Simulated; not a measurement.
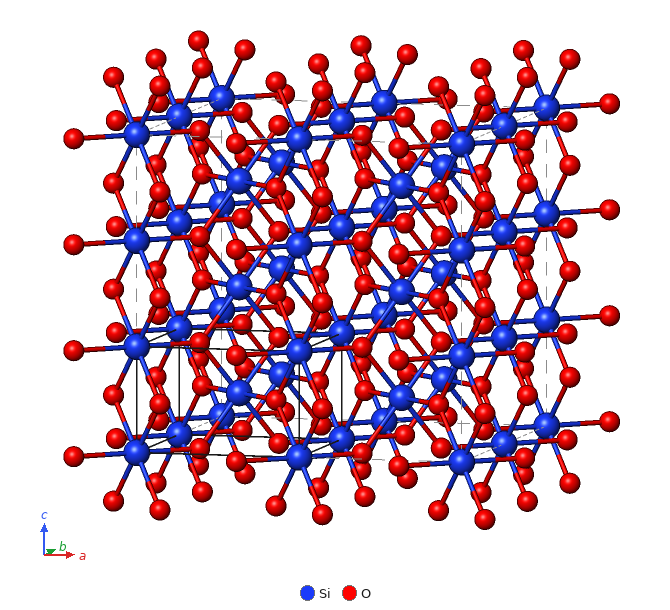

We look at a ball-and-stick model of the crystal slightly off an axis. Shown are 2×2×3 repeats of the conventional unit cell, one of them outlined in solid lines. Some atoms of the next cells are drawn as well.

Cell parameters: a = 4.24 Å, b = 4.24 Å, c = 2.69 Å, α = 90.00°, β = 90.00°, γ = 90.00°.

The composition is SiO2.

What space-group symmetry does the structure have?

Answer. P4_2/mnm (No. 136), with Si on 2a and O on 4f.

What structure family is shown?

Answer. Rutile.

What is the coordination of Si?

Answer. Six O in a distorted octahedral arrangement at about 1.8 Å.

Which atoms are bonded to O?

Answer. Each O has three Si at about 1.8 Å.

The structure comes from a structure as deposited in the Crystallography Open Database, with elements exchanged, so it need not be a known form of the compound. Earlier steps of the study may have refined or changed the cell and positions. An electronic-structure calculation with the program was run on it.

Cost: the run behind this (12 atoms in its input, 3 SCF iterations) took 15 s on 2 threads of Arm Neoverse V1, with a peak memory of 0.47 GiB. The host was shared, so the time is rough. The program was a development build.
